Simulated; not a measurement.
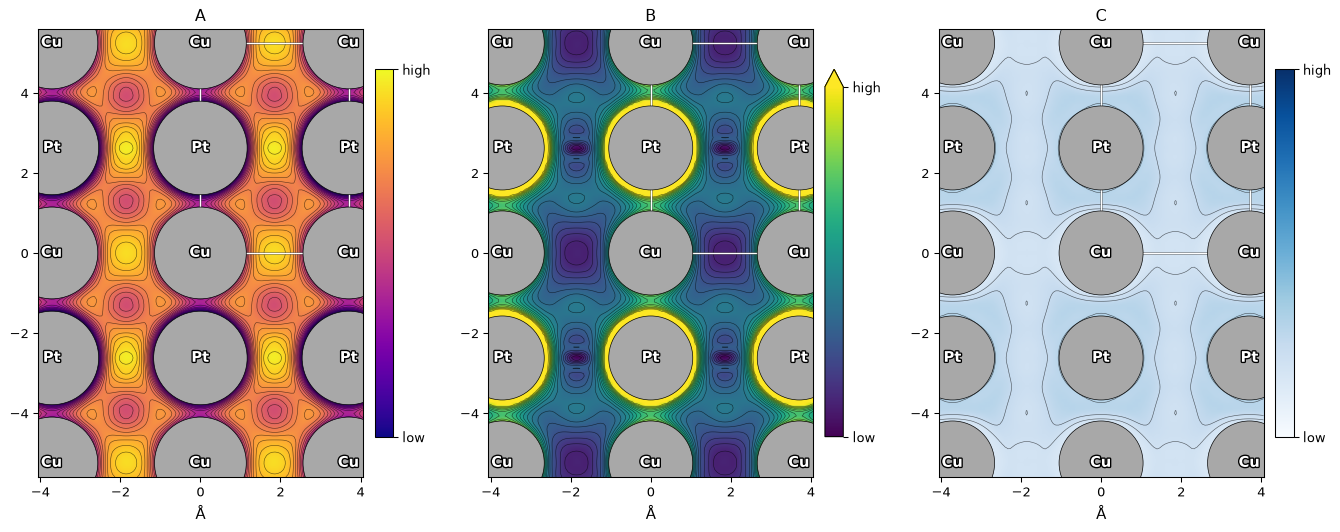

Cu3Pt: 3 fields on the (110) plane of the conventional cell, with unlabelled colour scales. Grey discs cover the atomic cores.

Space group Pm-3m; started from the Cu3Pt prototype; computed pressure about 2 GPa in this cell.

The calculation used an electronic-structure code, DFT PBE, spin-orbit coupling, plane waves, PAW.

### The panels show electron localisation function, electrostatic potential energy of an electron and valence pseudo-density in some order. Assign them.

Panel A: electrostatic potential energy of an electron (low next to the atoms, rising into the space between them). Panel B: valence pseudo-density. Panel C: electron localisation function. From the grid: Cu–Pt (2.62 Å): ρ at the midpoint is about 0.37 e/Å³; the ELF is about 0.30 at the midpoint: no localised pair shows between them.

Timing: the PBE single point with spin-orbit coupling behind this (4 atoms in its input) took 41 s of wall time on 8 threads of Arm Neoverse V1, with a peak memory of 1.2 GiB. The host was shared, so the time is rough. The program was a development build.
